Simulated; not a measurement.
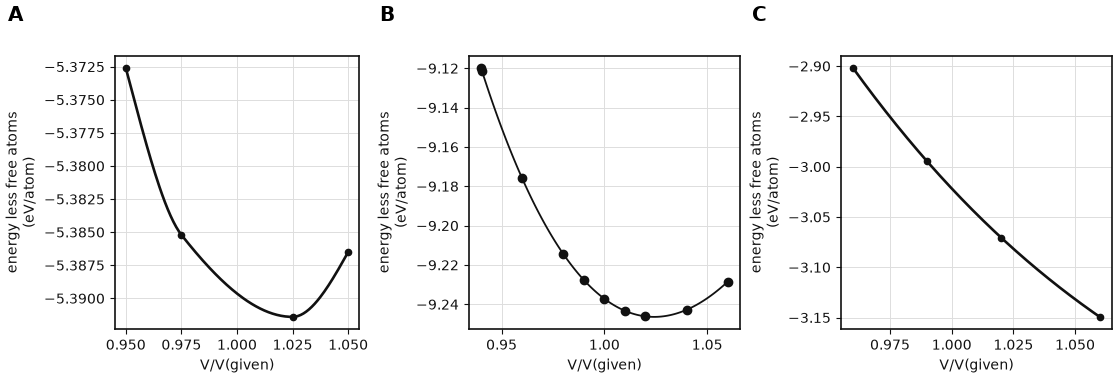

Each panel shows the energy less free atoms against V/V(given) for one of these solids: InSb, Pmmn (No. 59), 23.4 Å³/atom; Ir, Fm-3m (No. 225), 14.1 Å³/atom; RbLaS₂, R-3m (No. 166), 30.5 Å³/atom.

Computed with an electronic-structure code: periodic Kohn-Sham DFT of a crystal at fixed atoms, scaled to the stated factor times the given cell; pressure positive in compression, energy less spherical unpolarised free atoms. Level: PBE.

Q: Match the panels to the solids.

A: A is RbLaS₂ (energy less free atoms from −5.3914 eV/atom to −5.3726 eV/atom); B is Ir (energy less free atoms from −9.2461 eV/atom to −9.1199 eV/atom, V0 14.49 Å³/atom, B0 348 GPa); C is InSb (energy less free atoms from −3.1493 eV/atom to −2.9019 eV/atom).

For InSb, limits of the calculation: no spin-orbit coupling on heavy atoms; the volumes run don't bracket the minimum of the energy, so any equilibrium value is extrapolated; the atomic fractions, and in a volume scan the shape, are frozen while scaling, which makes layered, chain and framework solids too stiff.

For Ir, limits of the calculation: no spin-orbit coupling on heavy atoms.

For RbLaS₂, limits of the calculation: no spin-orbit coupling on heavy atoms; the atomic fractions, and in a volume scan the shape, are frozen while scaling, which makes layered, chain and framework solids too stiff.

Timing: 18 timed runs behind this took 17 s to 2.6 min of wall time each (median 22 s), on one thread of Arm Neoverse V1 or Intel Xeon at 2.7 GHz. Launch command of the longest: `dft run input.yaml --threads 1 --pin off --max-ram 4096MiB --backend cpu --events-out ev --progress --plain --runs-dir out`. The hosts were shared, and the program was a development build.
